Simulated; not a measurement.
System: fluorite-type LuH2, space group Fm-3m, 3 atoms in the primitive cell.

```cif
data_structure
_symmetry_space_group_name_H-M 'P 1'
_symmetry_Int_Tables_number 1
_cell_length_a 3.5589
_cell_length_b 3.5589
_cell_length_c 3.5589
_cell_angle_alpha 60.000
_cell_angle_beta 60.000
_cell_angle_gamma 60.000
_cell_volume 31.87
loop_
_atom_site_label
_atom_site_type_symbol
_atom_site_fract_x
_atom_site_fract_y
_atom_site_fract_z
_atom_site_occupancy
Lu1 Lu 0.00000 0.00000 0.00000 1
H1 H 0.75000 0.75000 0.75000 1
H2 H 0.25000 0.25000 0.25000 1
```

Level of theory: r2SCAN, built-in PAW, spin-orbit coupling, no magnetisation, 7×7×7 k mesh, 500 eV cutoff, Fermi-Dirac smearing of 0.05 eV.

Predict the main features of the band structure. The path is Γ–X–W–K–Γ–L–U–W–L–K|U–X.

A metal: 2 spinor bands cross the Fermi level along this path (the two partners of a degenerate pair count as two). Bands cross the Fermi level on Γ–X, K–Γ, L–U, W–L and L–K, and not on X–W, W–K, Γ–L, U–W and U–X. At Γ the nearest levels lie 0.75 eV below and 1.65 eV above the Fermi level.

The PAW data sets were made with another functional. The k mesh is thin for a metal, so its Fermi level is uncertain. Semilocal functionals put the filled 4f levels of Lu too high.

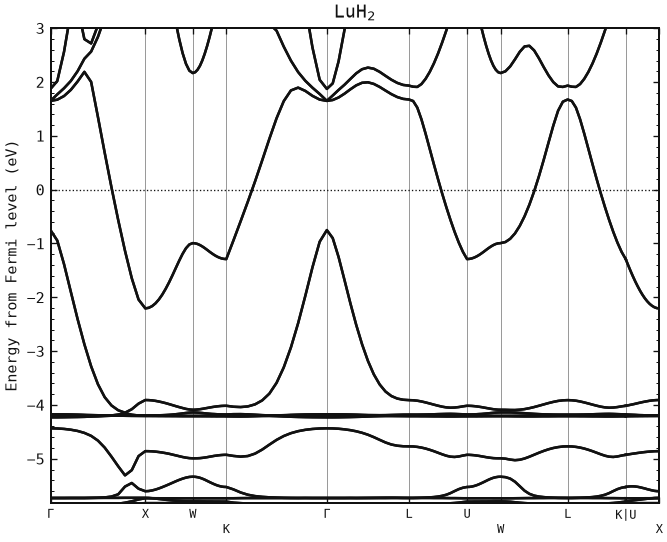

Band structure. Energies are counted from the Fermi level.

Time and hardware: the r2SCAN band structure with spin-orbit coupling behind this (3 atoms in its input) took 8.6 s of wall time on 2 threads of AMD EPYC 9R45 (Zen 5), with a peak memory of 0.6 GiB. Command: `dft run input.yaml --threads 2 --pin off --max-ram 5632MiB --backend cpu --events-out ev --progress --plain --runs-dir out`. The host was shared, so the time is rough. The program was a development build.
